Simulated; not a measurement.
**A Fermi-surface study of LuP (Fm-3m)**

```yaml
crystal:
  lattice:
    - [0.00000, 2.76186, 2.76186]
    - [2.76186, 0.00000, 2.76186]
    - [2.76186, 2.76186, 0.00000]
  atoms:
    - { symbol: Lu, position: [0.00000, 0.00000, 0.00000] }
    - { symbol: P, position: [0.50000, 0.50000, 0.50000] }
```

The calculation used DFT PBEsol, scalar-relativistic, plane waves, PAW; levels and slopes on a dense k mesh at the converged density. No spin polarisation. k mesh for the levels: 34×34×34. The geometry was not relaxed (residual pressure −4 GPa). The cell comes from a database of computed structures, not from a measurement.

Part 1: The sheets

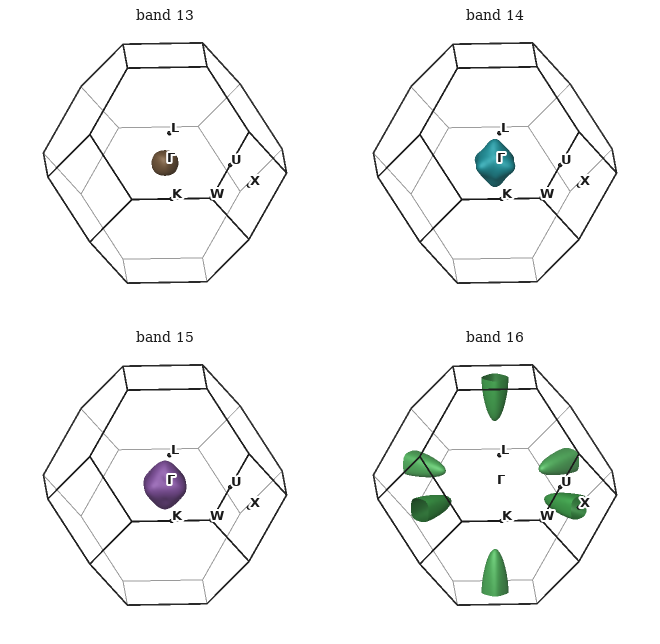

Fermi surface of this crystal. Each panel holds one band. The brighter face of a sheet looks towards empty states.

**What does each sheet look like, and where are the electron and hole pockets?**

Four bands cross the Fermi level; this is a three-dimensional metal.

Band 13: one hole pocket centred at Γ (0.17 % of the zone).
Band 14: one hole pocket centred at Γ (0.60 % of the zone).
Band 15: one hole pocket centred at Γ (0.77 % of the zone).
Band 16: three electron pockets centred at X (each 0.51 % of the zone).
A pocket cut by a face of the zone is counted once with the part on the opposite face.

**What does the calculation give for N(E_F) and the Drude plasma frequency?**

The density of states at the Fermi level is 0.23 states/eV per primitive cell. The intraband plasma frequency is 2.7 eV in all directions.

Part 2: Weight on the atoms

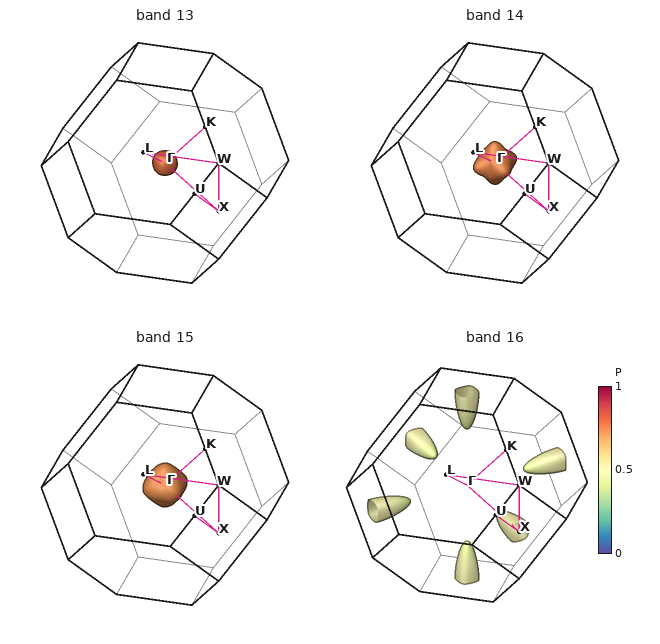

Fermi surface of this crystal, coloured by the weight of the states on P (Voronoi cells).

**On which elements do the states at the Fermi level lie?**

Band 13: P (76 %) and Lu (24 %). Band 14: P (74 %) and Lu (26 %). Band 15: P (73 %) and Lu (27 %). Band 16: Lu (52 %) and P (48 %).

Part 3: Cuts and bands

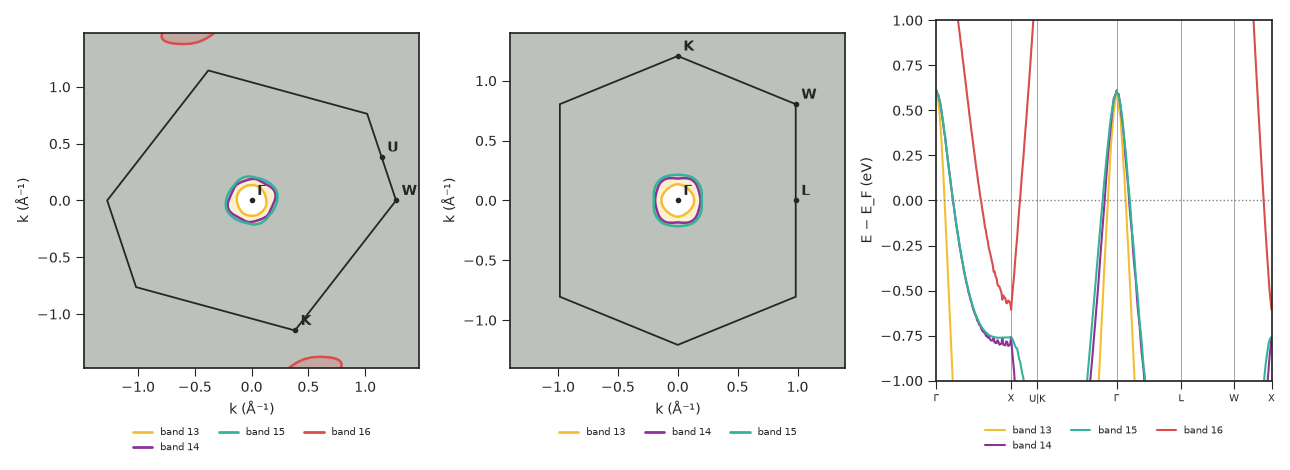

This crystal: cuts through the Fermi surface in the plane through Γ, W and U and the plane through Γ, L and W, filled states shaded, and the bands that cross the Fermi level.

**For each band, read its level at the labelled points (eV from the Fermi level).**

```csv
band,Γ,X,L
band 13,+0.61,below,below
band 14,+0.61,−0.76,below
band 15,+0.61,−0.76,below
band 16,above,−0.61,above
```

Negative values are filled states; "above" and "below" lie outside the plotted window.

Part 4: Nesting

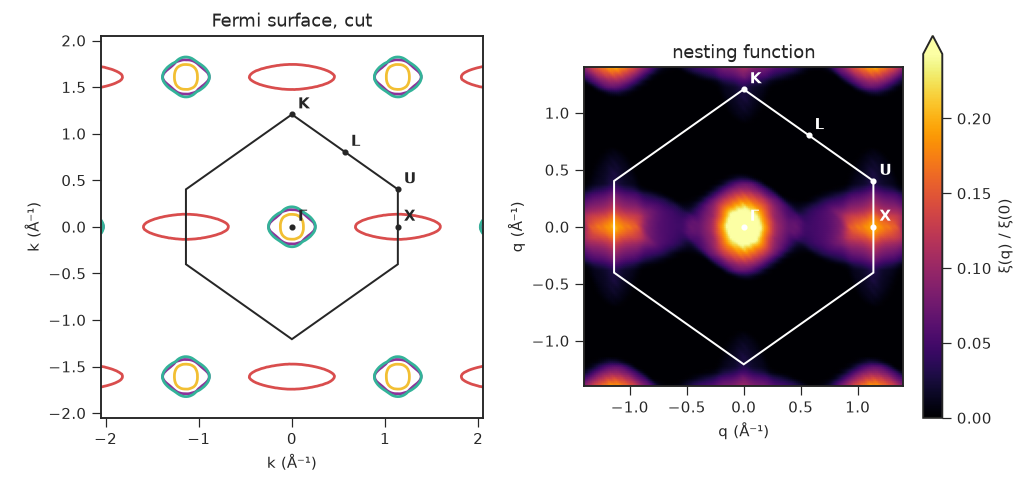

This crystal: a cut of the Fermi surface and the nesting function ξ(q) = Σ δ(ε_k) δ(ε_k+q) over all sheets (each δ a Gaussian as wide as the level changes between mesh points, at least 0.03 eV; heights depend on it), both in the plane through Γ, X and L.

**Where is the strongest nesting away from q = 0?**

The highest maximum lies at X, at q = (0.00, −0.50, −0.50) in units of the primitive reciprocal vectors. It reaches 0.22 of the value at q = 0, against a mean of 0.02. A peak of ξ alone doesn't prove an instability there.

Spin-orbit coupling is left out; with Lu it can split, shift or remove sheets. Necks and pockets thinner than about two mesh steps aren't resolved, so separate pockets may in truth be joined.

Time for the whole run: 69 s on 1 thread of Arm Neoverse N1 (shared host), peak memory 0.67 GiB.
